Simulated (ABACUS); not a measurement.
# Fe (Im-3m) in ABACUS: single point with HCTH407

Aim: the single point of Fe with HCTH407.

Program: ABACUS 3.10.1. These are calculated values, not measurements. Logs are shortened: lines on timing, memory, paths and dates and some standing lists are left out, and cuts for length are marked.

## Step 1: The crystal as given

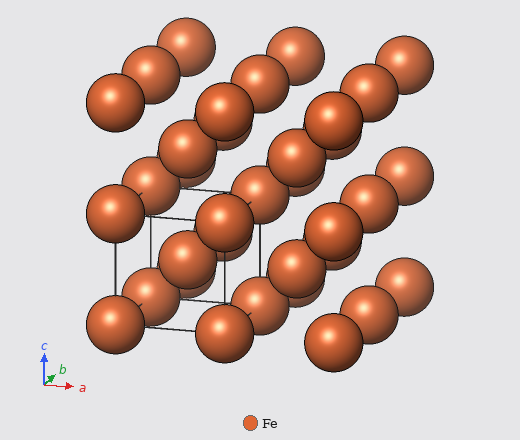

The structure, seen slightly off an axis (iron orange).

## Step 2: Single point, HCTH407, collinear spin, ferromagnetic start

File run_abacus.py:

```python
"""ABACUS run from a structure file: ASE reads it, the script writes STRU, KPT and INPUT."""
import re
import subprocess
from ase.io import read
from ase.units import Bohr

atoms = read("Fe.cif")
atoms = atoms[(-atoms.numbers).argsort(kind="stable")]  # ABACUS lists atoms element by element
pseudo = {'Fe': '26_Fe_16_2.0_2.5_pbe_n_v1.0.upf'}
orbital = {}
magmoms = [3.0]
kmesh = [10, 10, 10]
params = {
    'suffix': 'Fe',
    'calculation': 'scf',
    'basis_type': 'pw',
    'pseudo_dir': './',
    'symmetry': 1,
    'dft_functional': 'GGA_XC_HCTH_407',
    'ecutwfc': 90,
    'pseudo_rcut': 10,
    'nspin': 2,
    'nbands': 20,
    'ks_solver': 'dav',
    'smearing_method': 'fd',
    'smearing_sigma': 0.00367493,
    'scf_thr': 1e-08,
    'scf_nmax': 100,
    'mixing_type': 'broyden',
    'mixing_beta': 0.4,
    'cal_force': 1,
    'cal_stress': 1,
    'out_chg': 1,
    'out_pot': 2,
    'out_elf': 1,
}

symbols = atoms.get_chemical_symbols()
elements = list(dict.fromkeys(symbols))
lines = ["ATOMIC_SPECIES"] + [f"{e} {atoms.get_masses()[symbols.index(e)]:.4f} {pseudo[e]}" for e in elements]
if orbital:
    lines += ["", "NUMERICAL_ORBITAL"] + [orbital[e] for e in elements]
lines += ["", "LATTICE_CONSTANT", f"{1 / Bohr:.10f}", "", "LATTICE_VECTORS"]
lines += [" ".join(f"{x:.10f}" for x in v) for v in atoms.cell]
lines += ["", "ATOMIC_POSITIONS", "Direct"]
for e in elements:
    lines += ["", e, "0.0", str(symbols.count(e))]
    for i, p in enumerate(atoms.get_scaled_positions(wrap=False)):
        if symbols[i] == e:
            mag = "" if magmoms is None else " mag " + " ".join(str(x) for x in (magmoms[i] if isinstance(magmoms[i], list) else [magmoms[i]]))
            lines.append(" ".join(f"{x:.10f}" for x in p) + " 1 1 1" + mag)
open("STRU", "w").write("\n".join(lines) + "\n")
open("KPT", "w").write("K_POINTS\n0\nGamma\n%d %d %d 0 0 0\n" % tuple(kmesh))
open("INPUT", "w").write("INPUT_PARAMETERS\n" + "".join(f"{k:<20s}{v}\n" for k, v in params.items()))

done = subprocess.run(['mpirun', '-np', '4', 'abacus'])
if done.returncode:
    raise SystemExit(done.returncode)
log = open("OUT.Fe/running_scf.log").read()
print("final energy (eV):", re.findall(r"FINAL_ETOT_IS (\S+)", log))
```

File Fe.cif:

```cif
data_Fe
_cell_length_a 2.49934932
_cell_length_b 2.49934932
_cell_length_c 2.49934932
_cell_angle_alpha 109.47122063
_cell_angle_beta 109.47122063
_cell_angle_gamma 109.47122063
_space_group_name_H-M_alt 'P1'
_space_group_name_Hall 'P 1'
_space_group_IT_number 1
loop_
_space_group_symop_operation_xyz
'x,y,z'
loop_
_atom_site_label
_atom_site_type_symbol
_atom_site_symmetry_multiplicity
_atom_site_Wyckoff_symbol
_atom_site_fract_x
_atom_site_fract_y
_atom_site_fract_z
_atom_site_occupancy
Fe1 Fe 1 a 0.0000000000 0.0000000000 0.0000000000 1
```

Potentials or basis: SPMS ONCV 1.0 PBE, plane waves.

Run with:

```bash
$ OMP_NUM_THREADS=1 python run_abacus.py > log
```

running log:

```text
ABACUS v3.10.1

               Atomic-orbital Based Ab-initio Computation at UStc

 ------------------------------------------------------------------------------------

 READING GENERAL INFORMATION
                           global_out_dir = OUT.Fe/
                           global_in_card = INPUT
                               pseudo_dir = ./
                              orbital_dir =
                                    DSIZE = 4
                                    GSIZE = 1

 READING UNITCELL INFORMATION
                                    ntype = 1
                  lattice constant (Bohr) = 1.88973
              lattice constant (Angstrom) = 1

 READING ATOM TYPE 1
                               atom label = Fe
                      L=0, number of zeta = 1
                      L=1, number of zeta = 1
                      L=2, number of zeta = 1
             number of atom for this type = 1
               magnetization of element 1 = 3

                        TOTAL ATOM NUMBER = 1
DIRECT COORDINATES
    atom                   x                   y                   z     mag                  vx                  vy                  vz
taud_Fe1            0.0000000000        0.0000000000        0.0000000000  3.0000        0.0000000000        0.0000000000        0.0000000000

                          Volume (Bohr^3) = 81.1065
                             Volume (A^3) = 12.0187

 Lattice vectors: (Cartesian coordinate: in unit of a_0)
             +2.49935                  +0                  +0
            -0.833116            +2.35641                  +0
            -0.833116             -1.1782            +2.04071
 Reciprocal vectors: (Cartesian coordinate: in unit of 2 pi/a_0)
            +0.400104           +0.141458           +0.245013
                   -0           +0.424375           +0.245013
                   +0                  -0           +0.490025
 The esolver type has been set to : ksdft_pw

                PAO radial cut off (Bohr) = 10

 Read in pseudopotential file is 26_Fe_16_2.0_2.5_pbe_n_v1.0.upf
                     pseudopotential type = NC
          exchange-correlation functional = PBE
                 nonlocal core correction = 1
                        valence electrons = 16
                                     lmax = 2
                           number of zeta = 4
                     number of projectors = 6
                           L of projector = 0
                           L of projector = 0
                           L of projector = 1
                           L of projector = 1
                           L of projector = 2
                           L of projector = 2
 XC functional updated to : GGA_XC_HCTH_407
          exchange-correlation functional = GGA_XC_HCTH_407
     initial pseudo atomic orbital number = 10
 The readin total magnetization is 3

 SETUP THE ELECTRONS NUMBER
            electron number of element Fe = 16
      total electron number of element Fe = 16
            AUTOSET number of electrons:  = 16
                           occupied bands = 8
                                   NBANDS = 20
                                   NLOCAL = 9

%%%%%%%%%%%%%%%%%%%%%%%%%%%%%%%%%%%%%%%%%%%%%%%%%%%%%%%%%%%%%%%%%%%%%%%%%%%%%%%%%%%%%%%%%%%%%%%%%%%%%%%%%%
 Warning: the number of valence electrons in pseudopotential > 8 for Fe: [Ar] 3d6 4s2
 Pseudopotentials with additional electrons can yield (more) accurate outcomes, but may be less efficient.
 If you're confident that your chosen pseudopotential is appropriate, you can safely ignore this warning.
%%%%%%%%%%%%%%%%%%%%%%%%%%%%%%%%%%%%%%%%%%%%%%%%%%%%%%%%%%%%%%%%%%%%%%%%%%%%%%%%%%%%%%%%%%%%%%%%%%%%%%%%%%

 SETUP THE PLANE WAVE BASIS
 energy cutoff for charge/potential (unit:Ry) = 360
            fft grid for charge/potential = [ 30, 30, 30 ]
                        fft grid division = [ 1, 1, 1 ]
        big fft grid for charge/potential = [ 30, 30, 30 ]
                                     nbxx = 7200
                                     nrxx = 7200

 SETUP PLANE WAVES FOR CHARGE/POTENTIAL
                    number of plane waves = 9405
                         number of sticks = 607

 PARALLEL PW FOR CHARGE/POTENTIAL
     PROC   COLUMNS(POT)             PW
        1            152           2352
        2            152           2352
        3            151           2350
        4            152           2351
 --------------- sum -------------------
        4            607           9405
                            number of |g| = 162
                                  max |g| = 32.4169
                                  min |g| = 0.240125

----------- Double Check Mixing Parameters Begin ------------
mixing_type: broyden
mixing_beta: 0.4
mixing_gg0: 1
mixing_gg0_min: 0.1
[... 21 lines left out ...]
                     BRAVAIS LATTICE NAME = 02. Cubic I (body-centered)
                                    ibrav = 2
                                    IBRAV = 2
                                  BRAVAIS = BODY CENTERED CUBIC
                       LATTICE CONSTANT A = 2.886
Original cell was already a primitive cell.
                        ROTATION MATRICES = 48
              PURE POINT GROUP OPERATIONS = 48
                   SPACE GROUP OPERATIONS = 48
                              POINT GROUP = O_h
               POINT GROUP IN SPACE GROUP = O_h

 SETUP K-POINTS
                                    nspin = 2
                   Input type of k points = Monkhorst-Pack(Gamma)
                                   nkstot = 1000
                       right hand lattice = 1
(for reciprocal lattice: )
[... 8 lines left out ...]
                       right hand lattice = 1
                        ROTATION MATRICES = 48
                               nkstot_ibz = 47
K-POINTS REDUCTION ACCORDING TO SYMMETRY
     IBZ    DIRECT_X    DIRECT_Y    DIRECT_Z  WEIGHT  ibz2bz
       1  0.00000000  0.00000000  0.00000000  0.0010       0
       2 -0.10000000  0.10000000  0.00000000  0.0120       1
       3 -0.20000000  0.20000000  0.00000000  0.0120       2
       4 -0.30000000  0.30000000  0.00000000  0.0120       3
       5 -0.40000000  0.40000000  0.00000000  0.0120       4
       6  0.50000000  0.50000000  0.00000000  0.0060       5
[... 22 lines left out ...]
      29  0.50000000  0.40000000  0.20000000  0.0480     156
      30  0.50000000  0.30000000  0.30000000  0.0240     157
[... 17 further k points ...]

                               nkstot now = 47
[... K-POINTS DIRECT COORDINATES: 47 rows ...]

           k-point number in this process = 47
       minimum distributed K point number = 47
[... stars of the k points ...]
                             nks(nspin=2) = 94
                          nkstot(nspin=2) = 94

[... K-POINTS CARTESIAN COORDINATES: 94 rows ...]

[... K-POINTS DIRECT COORDINATES: 94 rows ...]

 SETUP PLANE WAVES FOR WAVE FUNCTIONS
     energy cutoff for wavefunc (unit:Ry) = 90
              fft grid for wave functions = [ 30, 30, 30 ]
                    number of plane waves = 2093
                         number of sticks = 219

 PARALLEL PW FOR WAVE FUNCTIONS
     PROC   COLUMNS(POT)             PW
        1             55            523
        2             55            523
        3             54            522
        4             55            525
 --------------- sum -------------------
        4            219           2093

 SETUP NONLOCAL PSEUDOPOTENTIALS IN PLANE WAVE BASIS
 Fe non-local projectors:
 projector 1 L=0
 projector 2 L=0
 projector 3 L=1
 projector 4 L=1
 projector 5 L=2
 projector 6 L=2
      TOTAL NUMBER OF NONLOCAL PROJECTORS = 18

 Init Non-Local PseudoPotential table :
 Init Non-Local-Pseudopotential done.

                                     npwx = 302

 Make real space PAO into reciprocal space.
       max mesh points in Pseudopotential = 1001
     dq(describe PAO in reciprocal space) = 0.01
                                    max q = 1143

 number of pseudo atomic orbitals for Fe is 4
WARNING: norm of atomic wavefunction # 4 of atomic type Fe is 0.999905, renormalized

 -------------------------------------------
 SELF-CONSISTENT
 -------------------------------------------
                                 init_chg = atomic

 PW ALGORITHM --------------- ION=   1  ELEC=   1--------------------------------
 Notice: Threshold on eigenvalues was too large.
 hsover_error=0.16 > DRHO=0.0397385
 Origin diag ethr = 0.01
 New diag ethr = 0.000248365
          total magnetism (Bohr mag/cell) = 2.65943
       absolute magnetism (Bohr mag/cell) = 2.66144
                        nelec for spin up = 9.32971
                      nelec for spin down = 6.67029

 Density error is 0.0396107553066
                          Error Threshold = 0.000248365471825
----------------------------------------------------------
     Energy           Rydberg                 eV
----------------------------------------------------------
 E_KohnSham     -235.3317139814      -3201.8522302533
 E_Harris       -234.2575999179      -3187.2381586880
 E_Fermi        1.3270563904         18.0555284768
----------------------------------------------------------
[... 151 lines left out ...]
 Density error is 7.12014519591e-09
                          Error Threshold = 1.84177877284e-10
----------------------------------------------------------
     Energy           Rydberg                 eV
----------------------------------------------------------
 E_KohnSham     -235.3616542470      -3202.2595884656
 E_KS(sigma->0) -235.3614097305      -3202.2562616474
 E_Harris       -235.3610432928      -3202.2512760073
 E_band         -15.9708853959       -217.2950434888
 E_one_elec     -82.5569948261       -1123.2455393908
 E_Hartree      50.5563455842        687.8543700027
 E_xc           -32.5342350140       -442.6509762614
 E_Ewald        -170.8262809582      -2324.2107891798
 E_entropy(-TS) -0.0004890331        -0.0066536362
 E_descf        0.0000000000         0.0000000000
 E_exx          0.0000000000         0.0000000000
 E_Fermi        1.3554811691         18.4422674321
----------------------------------------------------------

 charge density convergence is achieved
 final etot is -3202.2595885 eV
 EFERMI = 18.442267432 eV
The vacuum level is 17.888810776 eV

 STATE ENERGY(eV) AND OCCUPATIONS    NSPIN == 2
SPIN UP :
 1/47 kpoint (Cartesian) = 0.0000 0.0000 0.0000 (297 pws)
       1       -69.8026     0.00100000
       2       -36.1908     0.00100000
       3       -36.1908     0.00100000
       4       -36.1908     0.00100000
       5        10.7730     0.00100000
       6        15.4425     0.00100000
[... 122 lines left out ...]
      19        63.2329        0.00000
      20        67.3708        0.00000

[... levels at 88 further k points ...]

------------------------------------------------------------------------------------------
 TOTAL-FORCE (eV/Angstrom)
------------------------------------------------------------------------------------------
                       Fe1         0.0000000000         0.0000000000         0.0000000000
------------------------------------------------------------------------------------------

----------------------------------------------------------------
 TOTAL-STRESS (KBAR)
----------------------------------------------------------------
        43.2446763749        -0.0000000037        -0.0000000064
        -0.0000000037        43.2446763737        -0.0000000085
        -0.0000000064        -0.0000000085        43.2446763632
----------------------------------------------------------------
 TOTAL-PRESSURE: 43.244676 KBAR

 --------------------------------------------
 !FINAL_ETOT_IS -3202.2595884655511327 eV
 --------------------------------------------
```

It took 34 s on 4 MPI ranks of Intel Xeon Platinum 8488C (Sapphire Rapids), shared host; peak memory 0.32 GiB.

Results:

* Free energy: -3202.2596 eV
* Pressure: 4.3 GPa
* Band gap on the k mesh: none (metal or under the smearing width)
* Net moment: 2.66 μB per cell
* Absolute moment: 3.05 μB per cell

Axes a, b and c in the maps are those of the conventional cell.

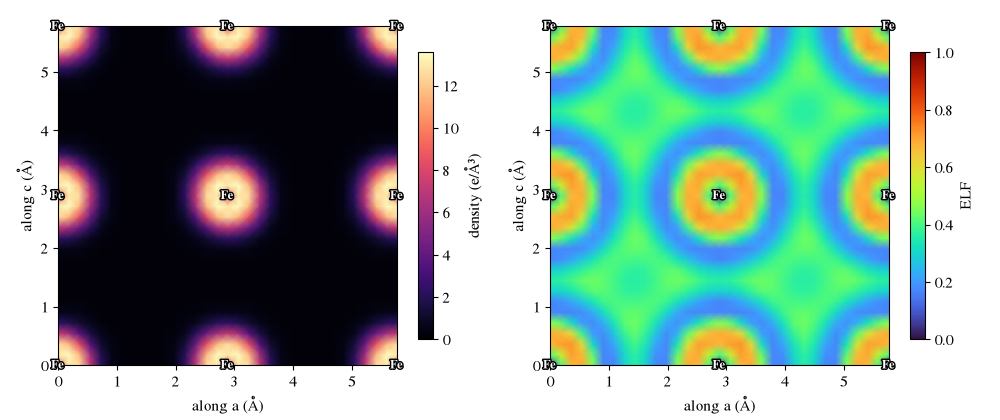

Density (left) and ELF (right) in the ac plane at y = 0.000 (fractional), which holds Fe. Only atoms in the plane are labelled. Both are smooth pseudo-fields of the valence electrons: close to the nuclei they are not physical.

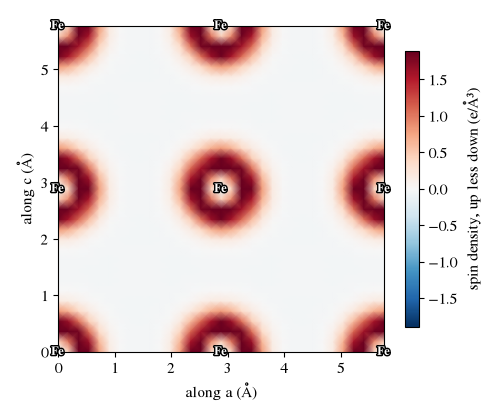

Spin density in the ac plane at y = 0.000 (fractional), which holds Fe.

Caveat: the potentials were made for another functional, which shifts forces and pressure.
